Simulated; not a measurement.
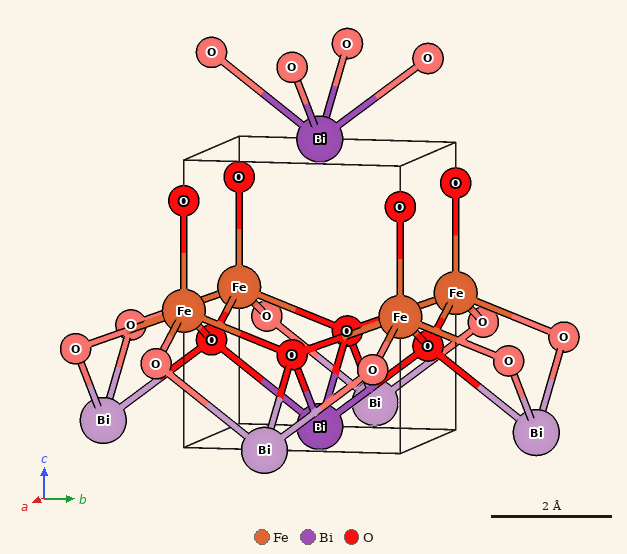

The crystal in a ball-and-stick representation, seen slightly off an axis. One conventional unit cell is framed, with atoms on its boundary repeated. Bonded atoms from the next cells complete the picture, in fainter colours.

Sticks mark Bi–O up to 2.78 Å, Fe–O up to 2.52 Å (cut-off distances).

Question: What is the formula unit?

Answer: FeBiO3. The cell holds 1 Fe, 1 Bi, 3 O, counting shared atoms by their share.

Question: Which of the Bravais lattices applies?

Answer: Primitive tetragonal.

Question: Space group?

Answer: P4mm (No. 99), with Fe on 1a, Bi on 1b, O on 1a and O on 2c.

Question: List the coordination numbers by element.

Answer: Taking the drawn bonds, one finds coordination numbers of Fe 5, Bi 4 and O 1 to 4 (mean 3.0).

Its origin is a structure listed in the Materials Project. The cell was then strained or its atoms displaced on purpose. It was set up as input for a calculation with the program.

Timing: the PBE+D3(BJ) fixed-volume relaxation behind this (10 atoms in its input) was stopped at its time limit after 3.8 min of wall time on 2 threads of Arm Neoverse V2, with a peak memory of 0.78 GiB. The host was shared, so the time is rough. The program was a development build.
